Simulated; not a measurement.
```xyz
8

Sn    4.212    4.349    5.177
As    6.670    4.913    4.047
Sn    4.265    7.378    6.728
As    6.653    6.689    7.937
Sn    7.227    4.258    6.753
As    4.800    4.929    7.893
Sn    7.330    7.312    5.251
As    4.910    6.766    4.032
```

Where will the first 3 clear peaks of this molecule's radial distribution curve from gas electron diffraction lie, and which pairs make them?

Answer. Peak 1, 2.79 Å: Sn–As 2.76–2.84 Å (×12), not resolved; in its flanks As–As 2.56 Å
Peak 2, 3.40 Å: Sn···Sn 3.40–3.41 Å (×4)
Peak 3, 4.32 Å: As···As 4.28 Å (×4), Sn···Sn 4.30 Å (×2), Sn···As 4.37 Å (×4), not resolved

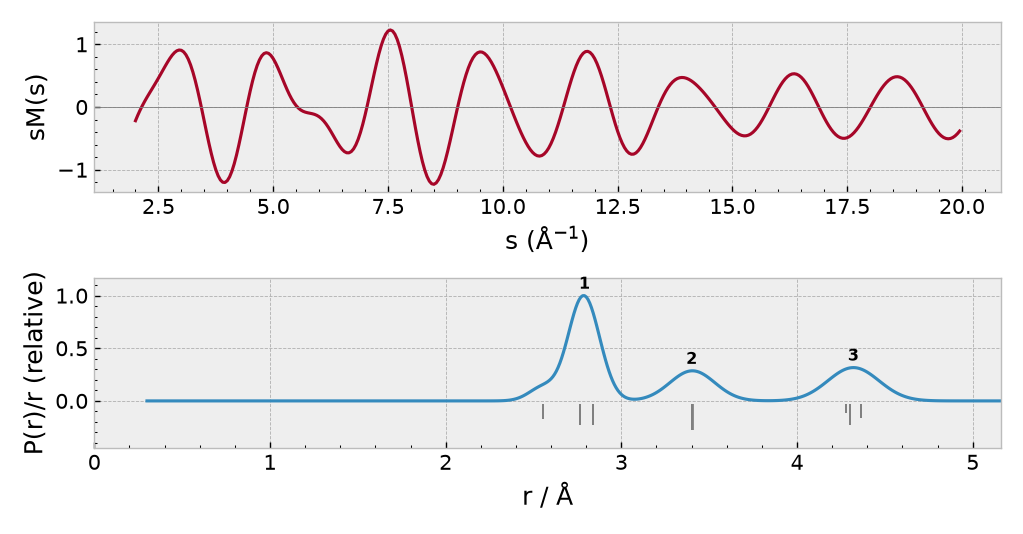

Simulated gas electron diffraction: reduced molecular intensity sM(s) from the Debye equation in the first Born approximation (top) and the radial distribution curve (bottom) of SnAs. Each pair of atoms contributes with weight ZᵢZⱼ/r (bars below the curve); damping constant 0.002 Å²; vibrational amplitudes assumed, not computed: 0.05 Å for bonds, 0.078 Å for bonds to H, 0.06 + 0.015 r up to 0.15 Å for other pairs. The geometry is the end point of an optimisation (DFT PBE, scalar-relativistic, plane waves, PAW); it may be a saddle point or a higher isomer.

The PBE relaxation behind this (8 atoms in its input) took 54 s (wall time) on 4 threads of Intel Xeon Platinum 8559C (Emerald Rapids), with a peak memory of 1.1 GiB. The command was `dft run input.yaml --threads 4 --pin off --max-ram 11264MiB --backend cpu --events-out ev --progress --plain --runs-dir out`. The host was shared with other jobs. The program was a development build.
